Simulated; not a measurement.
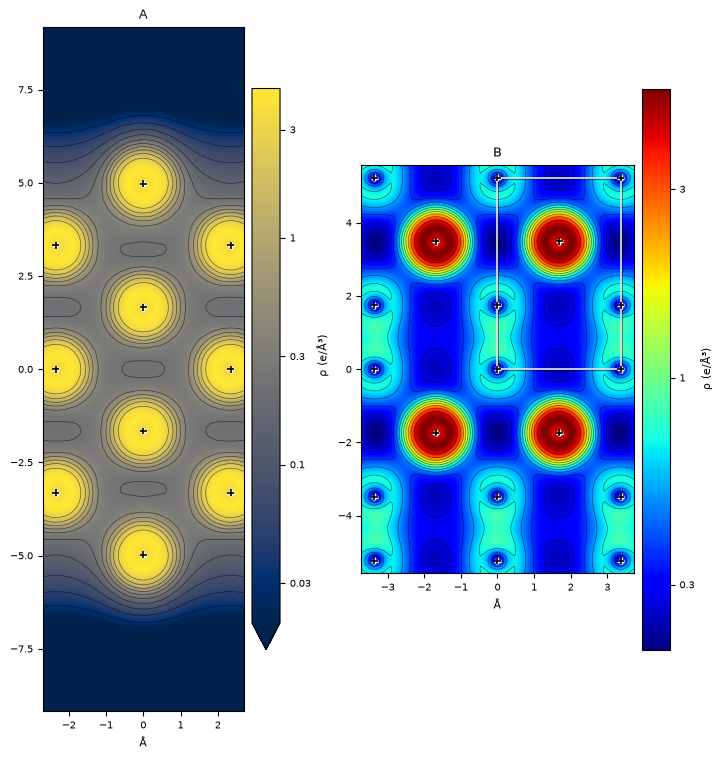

The valence electron density of 2 systems, each on a plane through atoms (crosses mark nuclei in the plane).

Level of theory: DFT PBE, scalar-relativistic, plane waves, PAW.

System 1: B$_{2}$W, the (110) plane of the conventional cell. Space group P6/mmm.

System 2: Ta (slab), the (110) plane of the calculation cell, a cut from vacuum to vacuum. Not relaxed (largest force component 1.2 eV/Å); computed without spin polarisation.

Q: Match each panel to its system.

A: Panel A is system 2, Ta: the plane holds Ta. Ta–Ta (2.87 Å): ρ at the midpoint is about 0.31 e/Å³. Panel B is system 1, B$_{2}$W: the plane holds B and W. B–B (1.74 Å): ρ is about 0.8 e/Å³ halfway.

Time and hardware: of two timed runs behind this (PBE single point), the shorter needed 6.5 s of wall time and the longer 21 s, on 2 threads of Arm Neoverse V1. Shared hosts; development build.
